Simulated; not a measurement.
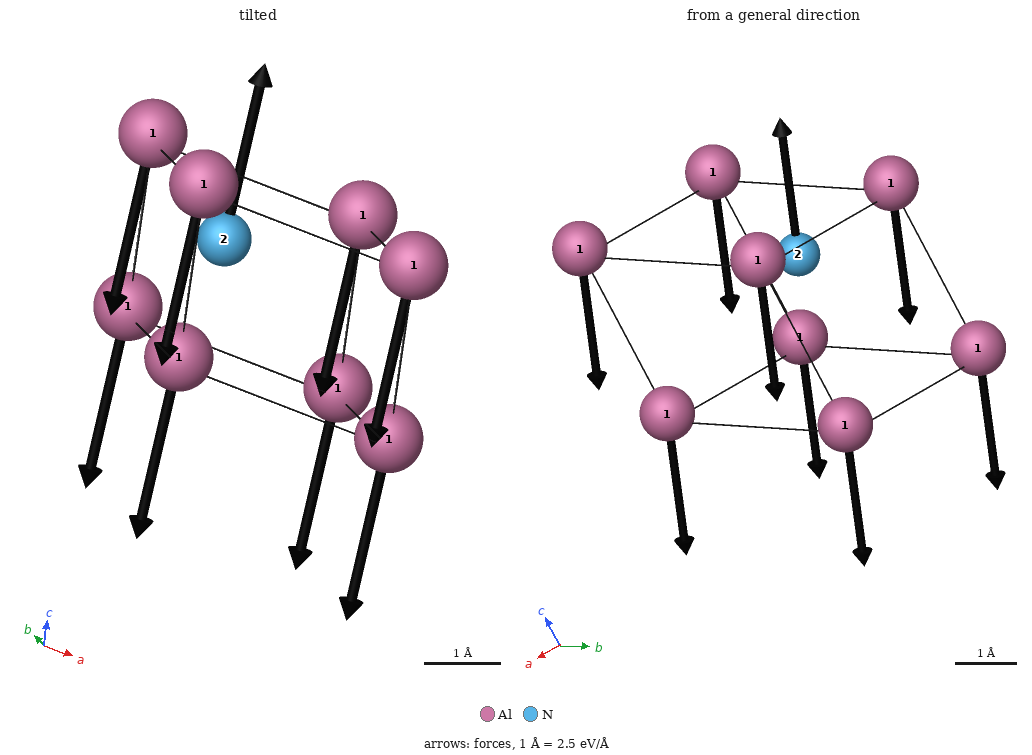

Structure drawing (spheres-only), viewed slightly off an axis and from a general direction. The edges of the cell (the run's own, in a reduced setting) are marked. The arrows are the computed forces on the atoms.

System: AlN. The calculation used an electronic-structure code, DFT PBEsol, scalar-relativistic, plane waves, PAW, with an energy cutoff of 420 eV, k-points about 0.25 Å⁻¹ apart, Gaussian smearing of 0.02 eV, no spin polarisation.

> Has this structure been optimised to equilibrium?

No. The atoms still feel forces of up to about 5.3 eV/Å, far above a usual threshold of 0.01 to 0.03 eV/Å.

> Name the atom under the greatest force.

Al1 and N2, about 5.3 eV/Å.

Origin of the cell: a structure listed in the Materials Project. The cell was then strained or its atoms displaced on purpose. The program was used for an electronic-structure calculation on it.

Time and hardware: the PBEsol single point behind this (2 atoms in its input) took 21 s on one thread (processor not recorded). Launch command: `dft run input.yaml --threads 1 --pin off --max-ram 1331MiB --backend cpu --events-out ev --progress --plain --runs-dir out`. The program was a development build.
